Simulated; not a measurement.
System: HfSiO₄, space group I4_1/amd (No. 141), 12 atoms in the primitive cell.

```cif
data_structure
_symmetry_space_group_name_H-M 'P 1'
_symmetry_Int_Tables_number 1
_cell_length_a 5.5217
_cell_length_b 5.5217
_cell_length_c 5.5217
_cell_angle_alpha 106.953
_cell_angle_beta 106.953
_cell_angle_gamma 114.635
_cell_volume 128.80
loop_
_atom_site_label
_atom_site_type_symbol
_atom_site_fract_x
_atom_site_fract_y
_atom_site_fract_z
_atom_site_occupancy
Hf1 Hf 0.00000 0.00000 0.00000 1
Hf2 Hf 0.75000 0.25000 0.50000 1
Si1 Si 0.50000 0.50000 0.00000 1
Si2 Si 0.25000 0.75000 0.50000 1
O1 O 0.68020 0.49570 0.81550 1
O2 O 0.24570 0.93020 0.31550 1
O3 O 0.68020 0.86470 0.18450 1
O4 O 0.61470 0.93020 0.68450 1
O5 O 0.06980 0.38530 0.31550 1
O6 O 0.50430 0.31980 0.18450 1
O7 O 0.06980 0.75430 0.68450 1
O8 O 0.13530 0.31980 0.81550 1
```

Computed with an electronic-structure code: PBE, built-in PAW, no spin polarisation, no spin-orbit coupling, 6×6×6 k mesh, 420 eV cutoff, Fermi-Dirac smearing of 0.05 eV.

What will the band structure and density of states look like? The path is Γ–X–M–Γ–Z–P–N–Z1–M|X–P.

The material is gapped. The gap along this path is 5.45 eV and indirect, from the valence-band top at Γ to the conduction-band bottom between Z and P; the smallest direct gap is 5.83 eV, between P and N. At X the lowest conduction band lies only 0.02 eV higher. The top valence level at Γ is a single band, not degenerate (spin aside). The top valence band spans 0.9 eV and the lowest conduction band 0.9 eV. The direct gaps are 5.96 eV at P, 5.84 eV at Γ and 7.03 eV at Z.

Spin-orbit coupling is left out, which matters for Hf. LDA, GGA and most meta-GGA functionals understate gaps. The cell is at 7 GPa in this functional. In reduced coordinates of the cell that was run, X is (0, 0, 0.5), M is (−0.5, 0.5, 0.5), Z is (0.456, 0.456, −0.456), P is (0.25, 0.25, 0.25), N is (0, 0.5, 0) and Z1 is (−0.456, 0.544, 0.456).

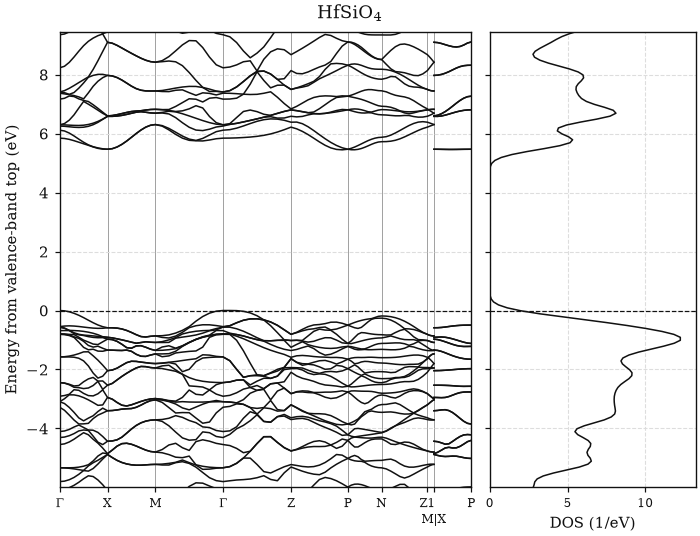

Band structure and density of states. Energies are counted from the top of the valence band. The DOS curve is built from the levels of the k mesh with Gaussians 0.55 eV wide, which also blur the band edges; ripples of that width can come from the mesh.

Run time: the PBE band structure behind this (12 atoms in its input) took 15 s of wall time on 4 threads of Arm Neoverse V1, with a peak memory of 0.82 GiB. Launch command: `dft run input.yaml --threads 4 --pin off --max-ram 11264MiB --backend cpu --events-out ev --progress --plain --runs-dir out`. The host was shared with other jobs. The program was a development build.
